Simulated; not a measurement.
Optical-spectrum calculation, with input and output: CaF₂

System: CaF₂ (Fm-3m, 3 atoms in the cell).
Method: DFT PBE, scalar-relativistic, plane waves, PAW, no spin polarisation.

The structure derives from an entry of the Crystallography Open Database.

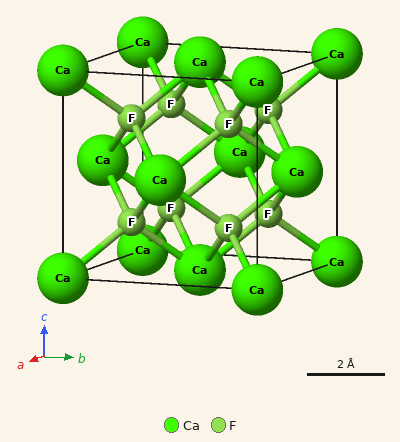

**Figure 1.** The structure (ball-and-stick view of the cell 4 times as large as that of the calculation, set on its symmetry axes, seen slightly off an axis). An atom can appear more than once, as a periodic image. Near neighbours in the periodic cell (some may lie outside the picture): Ca has 8 F at 2.39 Å; F has 4 Ca at 2.39 Å.

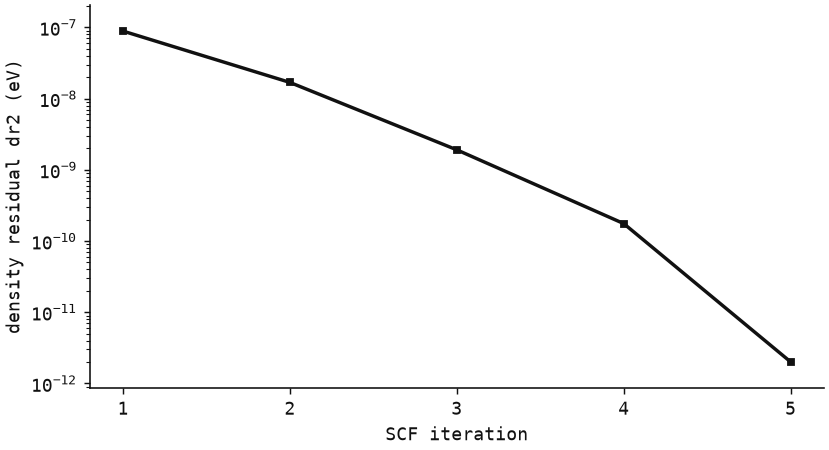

**Figure 2.** Convergence of the self-consistent field: density residual dr2 against the SCF iteration. The residual falls at every step.

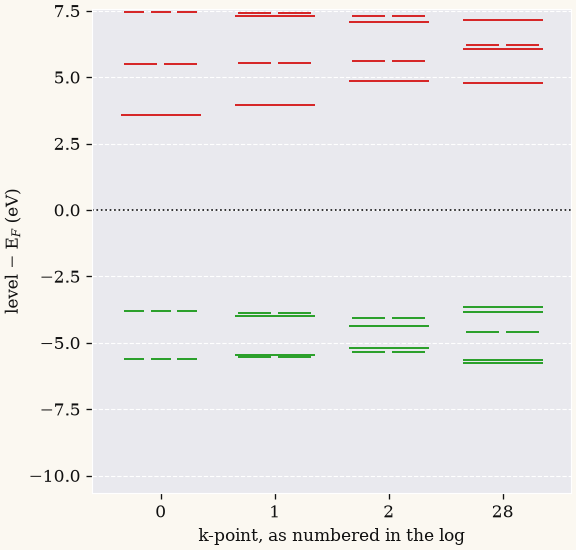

**Figure 3.** Kohn–Sham levels near the Fermi level (dotted) at the few k-points that the log prints; levels within 0.02 eV of each other stand side by side. Among these points the highest filled and lowest empty levels are 7.23 eV apart; the gap on the full mesh, 7.14 eV, has an edge at a point that isn't printed.

These pictures come from the run below.

Input
```yaml
crystal:
  lattice:
    - [0.0, 2.7552132783, 2.7552132783]
    - [2.7552132783, 0.0, 2.7552132783]
    - [2.7552132783, 2.7552132783, 0.0]
  atoms:
    - { symbol: Ca, position: [0.0, 0.0, 0.0] }
    - { symbol: F, position: [0.25, 0.25, 0.25] }
    - { symbol: F, position: [0.75, 0.75, 0.75] }
basis:
  ecutwfc: 420
kpoints:
  mp_grid: { grid: [8, 8, 8] }
hamiltonian:
  xc: pbe
scf:
  occupations: { method: gaussian, width: 0.02 }
  n_extra_bands: 12
output:
  forces: false
  stress: false
  eigenvalues: true
  optics: { e_range: [0, 14], sigma: 0.1, nscf_kmesh: { grid: [12, 12, 12] } }
checkpoint:
  read: start.run
  write: ck
  compress: false
  write_wavefunctions: false
  write_every: 100000
```

Command:
```bash
dft run input.yaml --threads 1 --pin off --max-ram 2560MiB --backend cpu --events-out ev --progress --plain --runs-dir out
```

Log
```
Warning: checkpoint.read: basis.xc_grid differs: saved 2, current 1 (points along each axis for each point of the dense box; where the key is left out runs that use forces, runs that use the stress, dielectric runs by a finite field, finite-displacement phonons, runs of phonons.displacement_patterns under a GGA or a meta-GGA, phonons by method: dfpt, dielectric runs by the response, runs on support functions, runs on PAW files under a meta-GGA or a hybrid on one, runs at kind: all_electron or under a hybrid on a GGA, runs under a text's formulas of a gradient, and runs on PAW files that evaluate rPW86 or Becke's exchange or LYP's correlation can take a finer level, which can go by the root key accuracy; a number is taken as typed: the saved number, typed, holds this deck to the state's level, where the deck is accepted there); the SCF iterates at this deck's level from the saved density; a trajectory continued from that state goes on on another energy surface; basis.xc_grid: 2, typed and accepted, keeps it on the saved one
scf.n_extra_bands = 12 over 12 filled bands (N_el = 24.0): the run solves 24 bands
Engine: dft, aarch64-unknown-linux-gnu
Pseudopotentials: kind: paw
Pseudopotential: Ca, paw, valence charge 10, recommended cutoff 420 eV (normal), Ca.paw
Pseudopotential: F, paw, valence charge 7, recommended cutoff 420 eV (normal), F.paw
Functional definition: PBE
  parameter kappa = 0.804
  parameter beta = 0.06672455060314922
  exchange = pbe_x(kappa = kappa, mu = beta*pi^2/3)
  correlation = pbe_c(beta = beta)
Crystal: 3 atoms, lattice volume = 41.831 Å³
Basis set: ecut = 420 eV, 869 PW (Γ)
Bands: 24, of which v1, the nominal top of the filled ones, is band 12 counted from 1 (11 counted from 0)
Symmetry: 48 space group operations
Space group: Fm-3m (ITA 225), of the structure as read, at distance tolerance 3.5e-5 Å
k-points: 29 of 512
Non-local potential: Ca, projectors of the file, l = 0: 3, l = 1: 2, l = 2: 2
Non-local potential: F, projectors of the file, l = 0: 2, l = 1: 2, l = 2: 1
PAW form: soft (Blöchl's): semilocal exchange-correlation on the pseudo side does not see the compensation charge
PAW one-centre angular grid: Ca, 110 points (default); XC on 64 Gauss nodes
PAW one-centre angular grid: F, 110 points (default); XC on 64 Gauss nodes
Initial density: read from a saved state, or passed on in memory by an earlier SCF of this step, an earlier step, the calling program or the single point that the run made first
Initial wavefunctions: pseudopotential atomic-orbital guess
Functional: x = pbe(κ = 0.804, μ = 0.2195149727645171), c = pbe(β = 0.06672455060314922)
iter 1 solved again at ethr=3.21e-6 eV; its pass at ethr=3.10e-3 eV (dr2=7.72e-4 eV) is discarded
SCF iter   1: F=—  HF=-3439.811097 eV  |F-HF|=—  |Δ(HF+E_count)|=         —  Δρ=1.91e-5  dr2=8.89e-8  ethr=3.21e-6  ⟨swp⟩=3.4  Hψ=5631  notcnv=0
eigensolver tolerance schedule: the retry pair's looser diagonalisation over-reported the residual by 8676.04 of it (diagonalisation noise at an unbounded share of the residual, at the tolerance the schedule requests for it); recorded, not acted on — ethr = c·dr2/N_el stays at c = 1.0e-1
preconditioner: auto → none  [insulator: Δε(μ)=7.144 eV  Ē_g=23.369 eV  σ=0.020 eV  W_gap=1.00  n_scr=14 (ndim 8)  ℏωp=26.9 eV  f_vac=0.129  D(μ)=0.00/eV (n_scr^D=0)  ε∞_Penn≈2.3]
SCF iter   2: F=—  HF=-3439.811097 eV  |F-HF|=—  |Δ(HF+E_count)|=   2.92e-7  Δρ=9.51e-6  dr2=1.69e-8  ethr=3.70e-10  ⟨swp⟩=2.2  Hψ=1084  notcnv=0
SCF iter   3: F=—  HF=-3439.811097 eV  |F-HF|=—  |Δ(HF+E_count)|=   3.46e-9  Δρ=4.17e-6  dr2=1.91e-9  ethr=7.06e-11  ⟨swp⟩=2.0  Hψ=900  notcnv=0
SCF iter   4: F=—  HF=-3439.811097 eV  |F-HF|=—  |Δ(HF+E_count)|=   5.00e-9  Δρ=1.43e-6  dr2=1.76e-10  ethr=7.94e-12  ⟨swp⟩=3.0  Hψ=1108  notcnv=0
SCF iter   5: F=-3439.811097 eV  HF=-3439.811097 eV  |F-HF|=5.46e-12  |Δ(HF+E_count)|=  7.61e-10  Δρ=1.47e-7  dr2=2.01e-12  ethr=1.00e-12  ⟨swp⟩=1.1  Hψ=1887  notcnv=0
SCF 1 converged in 5 iterations: F = -3439.811097 eV  dr2 = 2.01e-12
  greatest PAW one-centre occupation: 0.995 electrons in one spin orbital (limit 2), on the Ca atom at site 0 (counted from 0), in its partial waves of l = 0
NSCF: frozen V_eff on 72 k-points
Optics k sum: 0 of 72 k-points
Optics k sum: 4 of 72 k-points
Optics k sum: 8 of 72 k-points
Optics k sum: 11 of 72 k-points
Optics k sum: 15 of 72 k-points
Optics k sum: 18 of 72 k-points
Optics k sum: 22 of 72 k-points
Optics k sum: 26 of 72 k-points
Optics k sum: 29 of 72 k-points
Optics k sum: 33 of 72 k-points
Optics k sum: 36 of 72 k-points
Optics k sum: 40 of 72 k-points
Optics k sum: 44 of 72 k-points
Optics k sum: 47 of 72 k-points
Optics k sum: 51 of 72 k-points
Optics k sum: 54 of 72 k-points
Optics k sum: 58 of 72 k-points
Optics k sum: 62 of 72 k-points
Optics k sum: 65 of 72 k-points
Optics k sum: 69 of 72 k-points
Optics k sum: 72 of 72 k-points
Optics k sum: 0 of 72 k-points
Optics k sum: 4 of 72 k-points
Optics k sum: 8 of 72 k-points
Optics k sum: 11 of 72 k-points
Optics k sum: 15 of 72 k-points
Optics k sum: 18 of 72 k-points
Optics k sum: 22 of 72 k-points
Optics k sum: 26 of 72 k-points
Optics k sum: 29 of 72 k-points
Optics k sum: 33 of 72 k-points
Optics k sum: 36 of 72 k-points
Optics k sum: 40 of 72 k-points
Optics k sum: 44 of 72 k-points
Optics k sum: 47 of 72 k-points
Optics k sum: 51 of 72 k-points
Optics k sum: 54 of 72 k-points
Optics k sum: 58 of 72 k-points
Optics k sum: 62 of 72 k-points
Optics k sum: 65 of 72 k-points
Optics k sum: 69 of 72 k-points
Optics k sum: 72 of 72 k-points
NSCF: frozen V_eff on 1 k-points
SCF converged after 5 iterations
Free energy (F): -3439.811097 eV
Harris-Foulkes:  -3439.811097 eV  (|F-HF|=5.46e-12)
Internal energy: -3439.811097 eV  (E = F + TS)
E sigma→0 (E₀):  -3439.811097 eV
Fermi energy:    6.647312 eV
--- Per-component energies (eV) ---
  E_band       = -192.905365
  E_kinetic    = 693.081854
  E_local      = -1810.182135  (includes V_loc(G=0)·N_el)
  E_nonlocal   = 210.004600
  E_hartree    = 644.597795
  E_xc         = -298.823216
  E_vxc        = -378.293102  (∫ρ·V_xc dr)
  E_paw        = -1259.458228  (= ΣΔE_a)
  E_vpaw       = -196.716256  (= ΣTr[D̂ρ^β])
  E_aug_tail   = 0.004085  (compensation charges beyond the density's cutoff)
  E_ewald      = -1619.035853
  E_smearing   = -0.000000  (= −TS)
  E_closure    = -0.000000  (closes the sum)
  Σ components = -3439.811097   (vs F -3439.811097, Δ=0.00e0)
--- Band table (eV; the first three rows and the last of 29) ---
  k-point 0: bands = ["-33.0869", "-16.7882", "-16.0600", "-14.0245", "-14.0245", "-14.0245", "1.0525", "1.0525", "1.0525", "2.8234", "2.8234", "2.8234", "10.2194", "12.1407", "12.1407", "14.0925", "14.0925", "14.0925", "19.8053", "19.8053", "19.8053", "25.5336", "26.3626", "26.3626"]
  k-point 1: bands = ["-33.0827", "-16.8261", "-16.0966", "-14.0299", "-14.0299", "-13.9587", "1.1198", "1.1198", "1.1719", "2.6493", "2.7551", "2.7551", "10.6132", "12.1705", "12.1705", "13.9500", "14.0559", "14.0559", "19.0948", "20.1265", "20.1265", "25.8594", "25.8594", "26.2673"]
  k-point 2: bands = ["-33.0727", "-16.8899", "-16.2160", "-14.0430", "-14.0430", "-13.7942", "1.2963", "1.2963", "1.4530", "2.2831", "2.5794", "2.5794", "11.5120", "12.2423", "12.2423", "13.7219", "13.9667", "13.9667", "17.8160", "20.9804", "20.9804", "24.9194", "24.9194", "25.8458"]
  k-point 28: bands = ["-33.0490", "-16.7724", "-16.7724", "-14.1183", "-13.7045", "-13.7045", "0.8929", "1.0089", "2.0629", "2.0629", "2.8099", "2.9887", "11.4377", "12.6900", "12.8491", "12.8491", "13.7808", "17.3061", "18.4211", "18.4334", "18.4334", "24.5906", "24.8138", "24.9422"]
```

Summary

| quantity | value |
| --- | --- |
| outcome | converged |
| space group (tolerance 0.01 Å) | Fm-3m (225) |
| electrons treated | 24 |
| free energy | −3439.8111 eV |
| Fermi energy | 6.647 eV |
| gap on the k-point mesh | 7.14 eV |
| hardware | 1 thread of Arm Neoverse V1, 24 GiB of memory available, shared host |
| wall time | 15 s |
| peak memory | 0.66 GiB |
